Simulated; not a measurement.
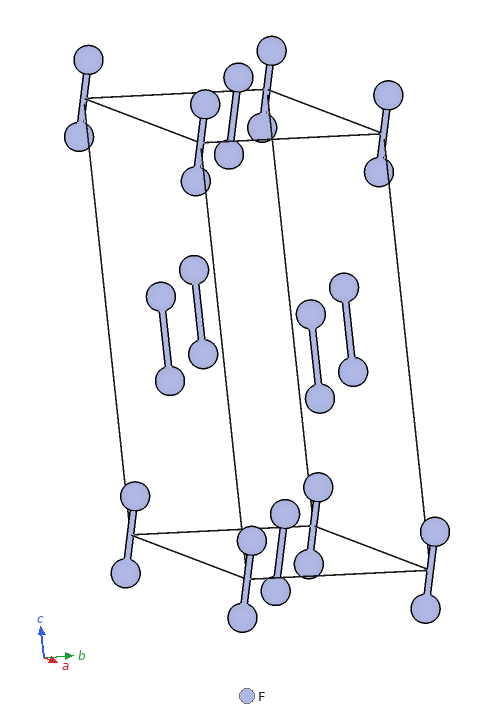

An orthographic ball-and-stick view of the structure, slightly off an axis. Atoms at the boundary of the conventional unit cell (the box) are drawn once for each face, edge or corner they touch. Finite groups of bonded atoms are drawn whole.

Cell parameters: a = 5.68 Å, b = 3.21 Å, c = 7.33 Å, α = 90.00°, β = 108.01°, γ = 90.00°.

Q: Determine the atoms per cell.

A: 8 (fluorine), counting shared atoms by their share.

Q: Lattice type?

A: Base-centred monoclinic.

Q: What space-group symmetry does the structure have?

A: C2/m (No. 12), with F on 4i and F on 4i.

The structure was taken from a structure based on an entry of the Crystallography Open Database. It was relaxed at fixed volume with DFT PBE+D3(BJ), scalar-relativistic, plane waves, PAW.

Timing: the PBE+D3(BJ) fixed-volume relaxation behind this (4 atoms in its input) took 49 s of wall time on one thread (processor not recorded). The program was a development build.
